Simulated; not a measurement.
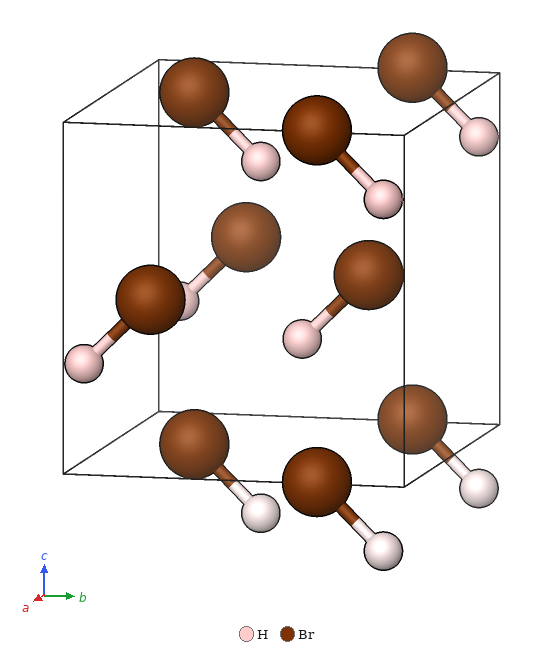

Crystal structure, ball-and-stick style, seen slightly off an axis. One conventional unit cell is framed, with atoms on its boundary repeated. Bonded atoms from the next cells complete the picture, in fainter colours.

HBr, space group Cmc2_1 (No. 36), a = 6.113 Å, b = 5.298 Å, c = 5.383 Å, α = 90.00°, β = 90.00°, γ = 90.00°. It derives from a structure based on an entry of the Crystallography Open Database. The cell was then strained or its atoms displaced on purpose. The program was used for an electronic-structure calculation on it.

This one geometry was computed with an electronic-structure code (DFT, plane waves, PAW) at three levels of theory: r2SCAN, PBE and HSE06.

> How does the band gap change with the level of theory?

PBE: a gap of 4.61 eV, direct; r2SCAN: a gap of 5.23 eV, direct; HSE06: a gap of 5.92 eV, direct.

> Collect the results in a table.

| level | cutoff (eV) | k-mesh of the run's cell | gap (eV) | pressure (GPa) |
| --- | --- | --- | --- | --- |
| r2SCAN | 500 | 6×6×6 | 5.23 | 0.4 |
| PBE | 420 | 6×6×6 | 4.61 | 1.6 |
| HSE06 | 420 | 4×4×4 | 5.92 | 0.8 |

Gaps are taken on the k-mesh, the band path or extra points of each run.

Wall time of the runs with 4 atoms in the input: PBE single point, 2.4 s; r2SCAN single point, 5.5 s; HSE06 single point, 35 s. They ran on 4 threads of Arm Neoverse V1. The times give a sense of scale, and aren't a controlled comparison. The hosts were shared, and the program was a development build.
